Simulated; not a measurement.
# CeIn3 (Pm-3m): further runs

One crystal, CeIn3, is run at these levels: revPBE, PBE; tasks: relaxation of cell and atoms, single point.

Program: an electronic-structure code. These are calculated values, not measurements. Logs are shortened: lines on timing, memory, paths and dates and some standing lists are left out, and cuts for length are marked.

## (1) The structure

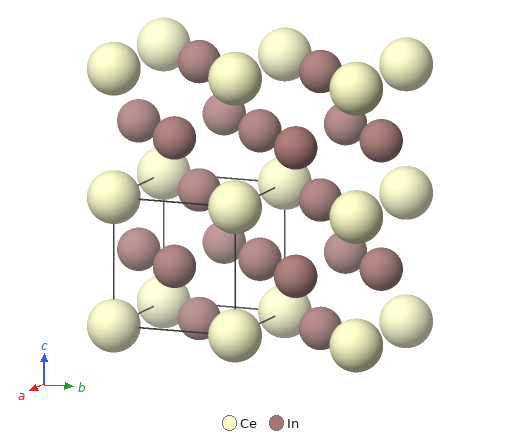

The structure, seen slightly off an axis (cerium light yellow, indium brown).

## (2) Relaxation of cell and atoms, revPBE, collinear spin, ferromagnetic start

input.yaml

```yaml
crystal:
  lattice:
    - [4.69074, 0.0, 0.0]
    - [0.0, 4.69074, 0.0]
    - [0.0, 0.0, 4.69074]
  atoms:
    - { symbol: Ce, position: [0.0, 0.0, 0.0], spin: 1.0 }
    - { symbol: In, position: [0.5, 0.5, 0.0] }
    - { symbol: In, position: [0.5, 0.0, 0.5] }
    - { symbol: In, position: [0.0, 0.5, 0.5] }
hamiltonian:
  xc: revpbe
  pseudopotentials: { kind: paw }
magnetization:
  spin_polarized: true
kpoints:
  mp_grid: { grid: [6, 6, 6] }
scf:
  occupations: { method: fermi_dirac, width: 0.05 }
output:
  forces: true
  stress: true
  write_density: true
  write_potential: true
  elf: true
  volumetric_format: npy
relax:
  f_tol: 0.01
  max_steps: 40
  cell: { stress_tol: 0.05 }
```

Potentials or basis: built-in PAW.

The run is started by

```bash
> dft run input.yaml --threads 2 --pin off --max-ram 5632MiB --backend cpu --events-out ev --progress --plain --runs-dir out
```

Output:

```text
Warning: RAYON_NUM_THREADS=2 ignored (pool sized by the plan → 2); use --threads N
band count auto-derived: 36 (N_el = 51.0; filled up to band 26; 32 by the electrons, moments and atoms)
Engine: dft, x86_64-unknown-linux-gnu
Pseudopotentials: kind: paw
Pseudopotential: Ce, paw, valence charge 12, recommended cutoff 420 eV (normal), Ce.paw
Pseudopotential: In, paw, valence charge 13, recommended cutoff 420 eV (normal), In.paw
Functional definition: revPBE
  parameter kappa = 1.245
  parameter beta = 0.06672455060314922
  exchange = pbe_x(kappa = kappa, mu = beta*pi^2/3)
  correlation = pbe_c(beta = beta)
Crystal: 4 atoms, lattice volume = 103.211 Å³
Basis set: ecut = 420 eV, 2007 PW (Γ), exchange–correlation on 64×64×64 points (8 copies of the dense FFT grid, shifted against one another)
Bands: 36, of which v1, the nominal top of the filled ones, is band 26 counted from 1 (25 counted from 0)
Symmetry: 48 space group operations
Space group: Pm-3m (ITA 221), of the structure as read, at distance tolerance 4.7e-5 Å
Magnetic group: BNS 221.92 (UNI 1594), of the structure as read, at distance tolerance 4.7e-5 Å
k-points: 20 of 216
Non-local potential: Ce, projectors of the file, l = 0: 3, l = 1: 2, l = 2: 2, l = 3: 3
Non-local potential: In, projectors of the file, l = 0: 2, l = 1: 2, l = 2: 2, l = 3: 2
PAW form: soft (Blöchl's): semilocal exchange-correlation on the pseudo side does not see the compensation charge
PAW frozen core: Ce, regenerated for the run's functional, and the local potential with it (the file was generated under x = pbe(κ = 0.804, μ = 0.2195149727645171), c = pbe(β = 0.06672455060314922))
PAW frozen core: In, regenerated for the run's functional, and the local potential with it (the file was generated under x = pbe(κ = 0.804, μ = 0.2195149727645171), c = pbe(β = 0.06672455060314922))
PAW one-centre angular grid: Ce, 590 points (default); XC on 64 Gauss nodes
PAW one-centre angular grid: In, 590 points (default); XC on 64 Gauss nodes
Initial density: superposition of atomic densities (chi_scale 0.1, normalization cell, long waves kept (reshape's long-wave potential 0.00 eV rms))
Starting moments: Σ|m| = 1 μB on 1 of 4 sites
Initial wavefunctions: pseudopotential atomic-orbital guess
Functional: x = revpbe(κ = 1.245, μ = 0.2195149727645171), c = pbe(β = 0.06672455060314922)
SCF iter   1: F=—  HF=-23397.166127 eV  |F-HF|=—  |Δ(HF+E_count)|=         —  Δρ=5.30e-2 (↑4.98e-2 ↓5.30e-2)  dr2=5.20e0  dr2_m=2.68e-1  M=0.459 μB ∫|m|=0.460 μB  β_m=0.30  ethr=3.10e-3  ⟨swp⟩=5.9  Hψ=5487  notcnv=0
Mixer restart at iter 1: flushing history
preconditioner: auto → Kerker (q_TF=auto, 2.426 Å⁻¹)  [metal: Δε(μ)=0.019 eV  Ē_g=12.425 eV  σ=0.050 eV  W_gap=0.09  n_scr=26 (ndim 8)  ℏωp=25.6 eV  f_vac=0.001  D(μ)=4.35/eV (n_scr^D=32)]
spin=Collinear: Kerker preconditioning applied to the charge; magnetization (m = ρ↑ − ρ↓) channel mixes plain (no charge-response kernel on spin).
SCF iter   2: F=—  HF=-23396.395314 eV  |F-HF|=—  |Δ(HF+E_count)|=   7.71e-1  Δρ=3.82e-2 (↑3.28e-2 ↓3.82e-2)  dr2=2.51e0  dr2_m=1.23e-1  M=0.466 μB ∫|m|=0.467 μB  β_m=0.59  ethr=3.10e-3  ⟨swp⟩=3.8  Hψ=3498  notcnv=0  defer=3
SCF iter   3: F=—  HF=-23395.579826 eV  |F-HF|=—  |Δ(HF+E_count)|=   8.15e-1  Δρ=9.26e-3 (↑9.26e-3 ↓7.10e-3)  dr2=1.52e-1  dr2_m=3.82e-2  M=0.624 μB ∫|m|=0.628 μB  β_m=0.79  ethr=3.10e-3  ⟨swp⟩=3.5  Hψ=3525  notcnv=0  defer=3
SCF iter   4: F=—  HF=-23395.658407 eV  |F-HF|=—  |Δ(HF+E_count)|=   7.86e-2  Δρ=3.65e-3 (↑3.65e-3 ↓1.75e-3)  dr2=3.64e-2  dr2_m=3.37e-3  M=0.724 μB ∫|m|=0.735 μB  β_m=0.90  ethr=2.98e-4  ⟨swp⟩=3.0  Hψ=3326  notcnv=0
SCF iter   5: F=—  HF=-23395.680728 eV  |F-HF|=—  |Δ(HF+E_count)|=   2.23e-2  Δρ=8.78e-4 (↑8.78e-4 ↓4.36e-4)  dr2=3.85e-3  dr2_m=1.13e-4  M=0.787 μB ∫|m|=0.804 μB  β_m=0.95  ethr=7.14e-5  ⟨swp⟩=2.9  Hψ=3163  notcnv=0
SCF iter   6: F=—  HF=-23395.683054 eV  |F-HF|=—  |Δ(HF+E_count)|=   2.33e-3  Δρ=2.18e-4 (↑2.02e-4 ↓2.18e-4)  dr2=8.81e-5  dr2_m=1.93e-5  M=0.811 μB ∫|m|=0.831 μB  β_m=0.93  ethr=7.55e-6  ⟨swp⟩=2.2  Hψ=2973  notcnv=0
SCF iter   7: F=—  HF=-23395.697683 eV  |F-HF|=—  |Δ(HF+E_count)|=   1.46e-2  Δρ=1.00e-4 (↑1.00e-4 ↓7.91e-5)  dr2=2.70e-5  dr2_m=1.86e-6  M=0.813 μB ∫|m|=0.834 μB  β_m=0.97  ethr=1.73e-7  ⟨swp⟩=2.0  Hψ=2740  notcnv=0
SCF iter   8: F=—  HF=-23395.697694 eV  |F-HF|=—  |Δ(HF+E_count)|=   1.12e-5  Δρ=2.56e-5 (↑2.56e-5 ↓2.24e-5)  dr2=2.88e-6  dr2_m=4.43e-8  M=0.814 μB ∫|m|=0.836 μB  β_m=0.98  ethr=5.30e-8  ⟨swp⟩=2.0  Hψ=2505  notcnv=0
SCF iter   9: F=—  HF=-23395.697695 eV  |F-HF|=—  |Δ(HF+E_count)|=   8.84e-7  Δρ=3.80e-6 (↑3.46e-6 ↓3.80e-6)  dr2=8.05e-8  dr2_m=4.01e-10  M=0.814 μB ∫|m|=0.836 μB  β_m=0.99  ethr=5.65e-9  ⟨swp⟩=2.0  Hψ=1698  notcnv=0
iter 10 did not close the SCF: its close was put off for a magnetic moment that had not settled (scf_convergence_deferred on its scf_iter line)
SCF iter  10: F=-23395.697695 eV  HF=-23395.697695 eV  |F-HF|=8.04e-8  |Δ(HF+E_count)|=   9.87e-9  Δρ=8.43e-6 (↑8.43e-6 ↓1.10e-6)  dr2=9.13e-8  dr2_m=1.64e-8  M=0.814 μB ∫|m|=0.836 μB  β_m=1.00  ethr=1.58e-10  ⟨swp⟩=5.7  Hψ=8443  notcnv=0
[... 52 lines left out ...]
SCF 4 converged in 6 iterations: F = -23395.730636 eV  dr2 = 1.81e-10
relax step   4: F+E_penalty+E_count = -23395.73063637 eV  Δ(F+E_penalty+E_count) = -6.137e-5 eV  max|allowed force component| = 6.656e-30 eV/Å  Δτ_max = 0.0000 Å  P = +0.002 GPa  Ω = 107.985 Å³  energy of the carried Pulay correction = -1.157e-3 eV  (6 SCF iters, dr2 threshold 9.49e-9 eV, accepted)
Initial wavefunctions: pseudopotential atomic-orbital guess (no wavefunctions were taken with the density)
iter 1 solved again at ethr=2.27e-8 eV; its pass at ethr=3.10e-3 eV (dr2=1.16e-5 eV) is discarded
SCF iter   1: F=—  HF=-23395.731742 eV  |F-HF|=—  |Δ(HF+E_count)|=         —  Δρ=4.09e-5 (↑4.06e-5 ↓4.09e-5)  dr2=1.36e-6  dr2_m=5.06e-9  M=0.876 μB ∫|m|=0.908 μB  β_m=0.65  ethr=2.27e-8  ⟨swp⟩=3.8  Hψ=9922  notcnv=0
preconditioner: auto → Kerker (q_TF=auto, 2.408 Å⁻¹)  [metal: Δε(μ)=0.015 eV  Ē_g=12.837 eV  σ=0.050 eV  W_gap=0.07  n_scr=26 (ndim 8)  ℏωp=25.0 eV  f_vac=0.001  D(μ)=8.74/eV (n_scr^D=92)]
spin=Collinear: Kerker preconditioning applied to the charge; magnetization (m = ρ↑ − ρ↓) channel mixes plain (no charge-response kernel on spin).
SCF iter   2: F=—  HF=-23395.731739 eV  |F-HF|=—  |Δ(HF+E_count)|=   2.93e-6  Δρ=1.42e-5 (↑1.40e-5 ↓1.42e-5)  dr2=1.99e-7  dr2_m=1.31e-9  M=0.876 μB ∫|m|=0.908 μB  β_m=0.55  ethr=2.66e-9  ⟨swp⟩=2.1  Hψ=2160  notcnv=0
SCF iter   3: F=—  HF=-23395.731740 eV  |F-HF|=—  |Δ(HF+E_count)|=   3.06e-7  Δρ=5.69e-6 (↑5.66e-6 ↓5.69e-6)  dr2=5.02e-8  dr2_m=2.88e-10  M=0.876 μB ∫|m|=0.908 μB  β_m=0.77  ethr=3.89e-10  ⟨swp⟩=2.4  Hψ=2021  notcnv=0
SCF iter   4: F=—  HF=-23395.731740 eV  |F-HF|=—  |Δ(HF+E_count)|=   3.67e-8  Δρ=2.40e-7 (↑2.40e-7 ↓2.34e-7)  dr2=1.69e-10  dr2_m=3.12e-13  M=0.876 μB ∫|m|=0.908 μB  β_m=0.89  ethr=9.84e-11  ⟨swp⟩=2.0  Hψ=2290  notcnv=0
SCF iter   5: F=—  HF=-23395.731740 eV  |F-HF|=—  |Δ(HF+E_count)|=   4.67e-8  Δρ=1.02e-7 (↑1.02e-7 ↓7.87e-8)  dr2=3.22e-11  dr2_m=1.80e-12  M=0.876 μB ∫|m|=0.908 μB  β_m=0.94  ethr=1.00e-12  ⟨swp⟩=2.3  Hψ=2419  notcnv=0
SCF iter   6: F=-23395.731740 eV  HF=-23395.731740 eV  |F-HF|=3.64e-12  |Δ(HF+E_count)|=  3.64e-12  Δρ=7.85e-8 (↑7.85e-8 ↓2.33e-8)  dr2=1.38e-11  dr2_m=1.16e-12  M=0.876 μB ∫|m|=0.908 μB  ethr=1.00e-12  ⟨swp⟩=4.5  Hψ=6233  notcnv=0
SCF 5 converged in 6 iterations: F = -23395.731740 eV  dr2 = 1.38e-11
relax step   5: F+E_penalty+E_count = -23395.73173976 eV  Δ(F+E_penalty+E_count) = -1.103e-3 eV  max|allowed force component| = 2.510e-29 eV/Å  Δτ_max = 0.0000 Å  P = -0.004 GPa  Ω = 107.985 Å³  stress off target by 4.06e-3 GPa  SCF on the basis re-selected at this cell (its energy is not comparable with the rows above)  (6 SCF iters)
basis re-selected at this cell: Δ(F+E_penalty+E_count) = -1.103e-3 eV, ΔP = -0.006 GPa vs the last step (what re-selecting the basis moved, of the pressure what is left beyond the Pulay correction that the steps carried, after the strain that the cell walked since its last selection, with what the two solves' SCF thresholds leave and, on support functions, any second-order correction that the steps lacked; it is no measure of the basis error at this ecutwfc). This SCF's stress stands 4.06e-3 GPa from its target on what of the cell is left free (relax.cell.stress_tol is 5.00e-2 GPa) and its largest allowed force component is 2.51e-29 eV/Å (relax.f_tol is 1.00e-2 eV/Å): within both
SCF converged after 6 iterations
Magnetization: 0.8759 μB (25.9380 up, 25.0620 down)
Absolute magnetization: 0.9064 μB (∫|ρ↑−ρ↓|, with the PAW one-centre terms)
Spin contamination: 0.0325 ħ² per cell (⟨S²⟩ above its minimum at these occupations)
Per-site moments (μB) at R_I (Å): [(0.8068086225406041, 1.3889810703049688), (0.00510303987581168, 1.3889810703049688), (0.005103039875811436, 1.3889810703049688), (0.005103039875811453, 1.3889810703049688)]
Free energy (F): -23395.731740 eV
Harris-Foulkes:  -23395.731740 eV  (|F-HF|=3.64e-12)
Internal energy: -23395.663453 eV  (E = F + TS)
E sigma→0 (E₀):  -23395.697596 eV
Entropy (-TS):   -0.068287 eV (-17.072 meV/atom)
Fermi energy:    11.341595 eV
--- Per-component energies (eV) ---
  E_band       = -61.262174
  E_kinetic    = 1094.955801
  E_local      = -3605.464154  (includes V_loc(G=0)·N_el)
  E_nonlocal   = 1056.863794
  E_hartree    = 1402.190952
  E_xc         = -871.037659
  E_vxc        = -545.305844  (∫ρ·V_xc dr)
  E_paw        = -17963.153990  (= ΣΔE_a)
  E_vpaw       = -866.693681  (= ΣTr[D̂ρ^β])
  E_aug_tail   = 0.000077  (compensation charges beyond the density's cutoff)
  E_ewald      = -4510.112165
  E_core_change = 0.093890  (= ΣΔE_core)
  E_smearing   = -0.068287  (= −TS)
  E_closure    = 0.000000  (closes the sum)
  Σ components = -23395.731740   (vs F -23395.731740, Δ=0.00e0)
--- Forces (eV/Å), atoms counted from 1 ---
  atom   1  Ce     0.00000000    -0.00000000     0.00000000
  atom   2  In    -0.00000000     0.00000000    -0.00000000
  atom   3  In     0.00000000     0.00000000     0.00000000
  atom   4  In    -0.00000000    -0.00000000     0.00000000
  max |Σ_I F_I| component: 2.58e-29 eV/Å
--- Stress (GPa, compression-positive) ---
       -0.004065      -0.000000       0.000000
       -0.000000      -0.004065      -0.000000
        0.000000      -0.000000      -0.004065
  P = ⅓ Tr σ = -0.0041 GPa (-0.041 kbar)
--- Band table (eV; the first three rows and the last of 40) ---
  k-point 0 ↑: bands = ["-23.3892", "-6.1849", "-6.1849", "-6.1849", "-3.1821", "-3.1821", "-3.1821", "-3.1795", "-3.0204", "-3.0204", "-2.9239", "-2.9239", "-2.9239", "-2.8625", "-2.8625", "-2.7196", "-2.7145", "-2.7145", "-2.7145", "2.9362", "8.4569", "8.4569", "10.2570", "10.2570", "10.2570", "11.3296", "11.3296", "11.3296", "11.8524", "12.0044", "12.0044", "12.0044", "13.4323", "13.4323", "13.4323", "14.7894"]
  k-point 1 ↑: bands = ["-23.3884", "-6.2181", "-6.1911", "-6.1911", "-3.1760", "-3.1549", "-3.1512", "-3.1512", "-3.0110", "-3.0010", "-2.9299", "-2.9117", "-2.9117", "-2.8765", "-2.8621", "-2.7466", "-2.7466", "-2.7347", "-2.7145", "3.1630", "7.6099", "8.6087", "10.2280", "10.2280", "10.7993", "11.2680", "11.3249", "11.3249", "11.8499", "11.9239", "11.9239", "12.0397", "13.2762", "13.2762", "13.3181", "13.4515"]
  k-point 2 ↑: bands = ["-23.3869", "-6.2826", "-6.2032", "-6.2032", "-3.1630", "-3.0938", "-3.0677", "-3.0677", "-2.9924", "-2.9525", "-2.9428", "-2.9176", "-2.8893", "-2.8893", "-2.8625", "-2.8305", "-2.8305", "-2.7735", "-2.7145", "3.8088", "6.2146", "9.0480", "10.1137", "10.1137", "10.9069", "11.3368", "11.3368", "11.4990", "11.7918", "11.7918", "11.8450", "12.1676", "12.4148", "13.3670", "13.3670", "13.4909"]
  k-point 19 ↓: bands = ["-22.9925", "-5.9535", "-5.9535", "-5.9535", "-3.0859", "-3.0859", "-3.0859", "-3.0672", "-3.0253", "-3.0253", "-3.0253", "-2.9095", "-2.9095", "-2.9095", "-2.8795", "-2.8795", "-2.7322", "-2.7322", "-2.7322", "6.5879", "6.5879", "6.5879", "8.1388", "10.0018", "10.0018", "10.0018", "12.1235", "12.1235", "12.1235", "12.2315", "12.2344", "12.2344", "12.2344", "14.6804", "14.6804", "14.7431"]
--- Relaxed structure (4 steps of the walk, 4 accepted, 1 SCFs on fresh bases) ---
  F+E_penalty+E_count = -23395.73173976 eV   max|allowed force component| = 2.510e-29 eV/Å   (the final SCF, on the basis selected at the relaxed cell)
  cell:  # Å, volume = 107.9847 Å³
    - [4.761977860617659, -1.8456828633711009e-34, 1.2197556314452493e-33]
    - [-1.8456828633711009e-34, 4.761977860617659, -1.2839532962581572e-34]
    - [8.987673073807101e-34, -1.2839532962581572e-34, 4.761977860617659]
  atoms:
    - { symbol: Ce, position: [1.1547597966584737e-35, -6.415332203695335e-36, 2.566132881474089e-36] }
    - { symbol: In, position: [0.5, 0.5, -2.5661328814725374e-36] }
    - { symbol: In, position: [0.5, -5.5599545765624534e-36, 0.5] }
    - { symbol: In, position: [1.8390618983872923e-35, 0.5, 0.5] }
```

Run time: 22 s. Hardware: 2 threads of Intel Xeon Platinum 8488C (Sapphire Rapids), shared host; peak memory 0.54 GiB.

Results:

```
Free energy                            : -23395.7317 eV
Relaxed volume                         : 27.00 Å³/atom
Relaxed cell                           : a = 4.762 Å, b = 4.762 Å, c = 4.762 Å, α = 90.00°, β = 90.00°, γ = 90.00°
Space group after relaxing (to 0.05 Å) : Pm-3m (No. 221)
Energy gained by relaxing              : 8.5 meV/atom
Ionic steps                            : 5
Pressure after relaxing                : 0.0 GPa
Band gap on the k mesh                 : none (metal or under the smearing width)
Net moment                             : 0.88 μB per cell
Absolute moment                        : 0.91 μB per cell
Site moments                           : Ce +0.81; In +0.01 μB
```

The path:
| step | energy change (eV) | largest force (eV/Å) | volume (Å³) |
| --- | --- | --- | --- |
| 1 | 0.0000 | 0.0000 | 103.21 |
| 2 | -0.0292 | 0.0000 | 109.58 |
| 3 | -0.0329 | 0.0000 | 108.13 |
| 4 | -0.0329 | 0.0000 | 107.98 |
| 5 | -0.0340 | 0.0000 | 107.98 |

Final structure:
```
Ce In
1.0
     4.76198    0.00000    0.00000
     0.00000    4.76198    0.00000
     0.00000    0.00000    4.76198
Ce In
1 3
Cartesian
  0.0000 0.0000 0.0000
  2.3810 2.3810 0.0000
  2.3810 0.0000 2.3810
  0.0000 2.3810 2.3810
```

Levels at points of the mesh, in eV from the Fermi level:
Spin up:
| k point | band 23 | band 24 | band 25 | band 26 | band 27 | band 28 | band 29 | band 30 |
| --- | --- | --- | --- | --- | --- | --- | --- | --- |
| (0.00, 0.00, 0.00) | -1.08 | -1.08 | -1.08 | -0.01 | -0.01 | -0.01 | 0.51 | 0.66 |
| (0.00, 0.00, -0.50) | -1.31 | -1.31 | -0.98 | 0.01 | 0.01 | 0.32 | 0.40 | 0.40 |
| (0.00, -0.50, -0.50) | -3.01 | -0.36 | -0.36 | 0.08 | 0.08 | 0.20 | 0.34 | 0.36 |
| (-0.50, -0.50, -0.50) | -3.19 | -1.39 | -1.39 | -1.39 | 0.14 | 0.14 | 0.14 | 0.43 |
Spin down:
```
              k point  band 22  band 23  band 24  band 25  band 26  band 27  band 28  band 29
   (0.00, 0.00, 0.00)    -2.85    -1.04    -1.04    -1.04     0.68     0.68     0.68     0.78
  (0.00, 0.00, -0.50)    -1.77    -1.25    -1.25    -0.91     0.55     0.55     0.65     0.77
 (0.00, -0.50, -0.50)    -4.77    -2.95    -0.26    -0.26     0.57     0.63     0.63     0.82
(-0.50, -0.50, -0.50)    -4.75    -3.20    -1.34    -1.34    -1.34     0.78     0.78     0.78
```

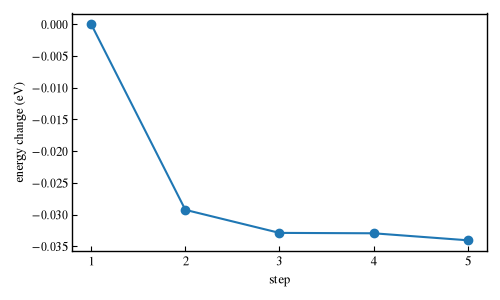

Energy along the run.

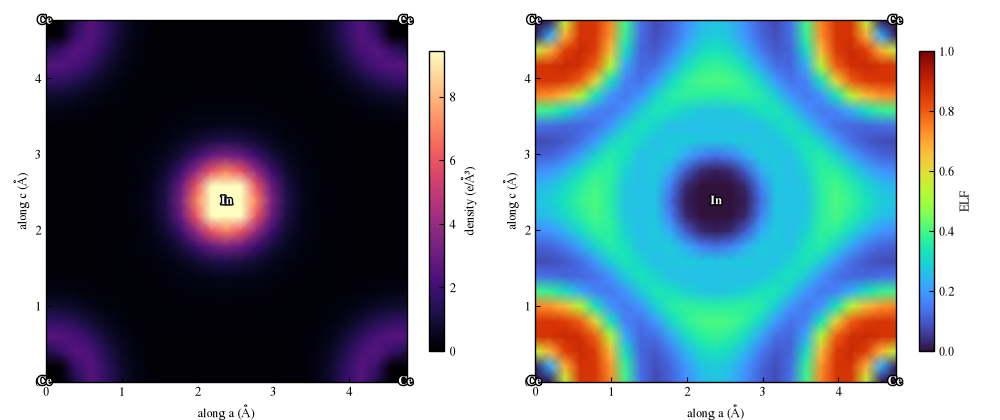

Density (left) and ELF (right) in the ac plane at y = 1.000 (fractional), which holds Ce and In. Only atoms in the plane are labelled; the density scale stops at 9.44 e/Å³. Both are smooth PAW fields of the valence electrons: close to the nuclei they are not physical.

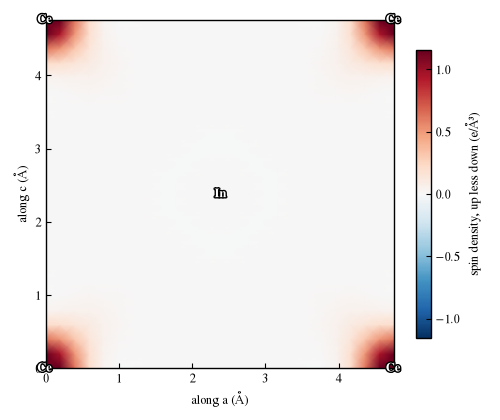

Spin density in the ac plane at y = 1.000 (fractional), which holds Ce and In.

Caveat: the magnetic or orbital state may not be the lowest; the plane-wave basis is chosen anew once the cell has moved, so the energies of steps on either side of that aren't comparable; spin-orbit coupling is left out, which moves the levels of the heavy elements; without U or exact exchange the open f shell lies at the Fermi level, which spoils levels, moments and volumes; the PAW data sets come from PBE, with cores solved anew for the run's functional, which leaves a small shift of forces and pressure. revPBE gives volumes clearly too large for solids.

(Continued in part 2 of 2.)
